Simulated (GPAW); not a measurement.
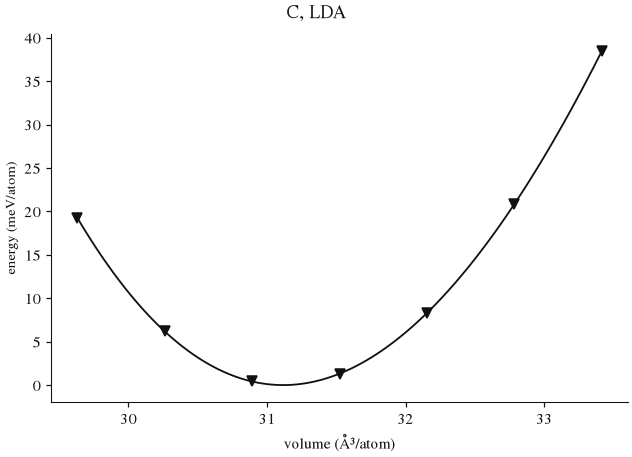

Plotted: energy against volume for C, space group P-3m1 (No. 164).

Cell as given: a = 2.456 Å, b = 2.456 Å, c = 24.134 Å, α = 90.00°, β = 90.00°, γ = 120.00°; 4 atoms.

Computed with GPAW 26.7.0: PAW DFT in plane waves, on a grid or in atomic orbitals, no spin polarisation; energies at scaled volumes of the given cell, shape and fractions fixed, counted from the fit's minimum, third-order Birch-Murnaghan fit. Level: LDA.

- k mesh: 10×10×1
- occupations: Fermi–Dirac
- smearing width: 0.05 eV
- potentials: GPAW PAW data sets (gpaw data 1.2.1)
- wave cutoff: 800 eV
- program settings: basis pw

### What equilibrium volume and bulk modulus follow from the curve?

A third-order Birch–Murnaghan fit gives V0 = 31.12 Å³/atom, B0 = 80.9 GPa and B′ = 3.5.

Limits of the calculation: the atomic fractions, and in a volume scan the shape, are frozen while scaling, which makes layered, chain and framework solids too stiff.

The LDA equation of state behind this (4 atoms in its input) needed 2.9 min on one thread of Arm Neoverse V2. The host was shared with other jobs.
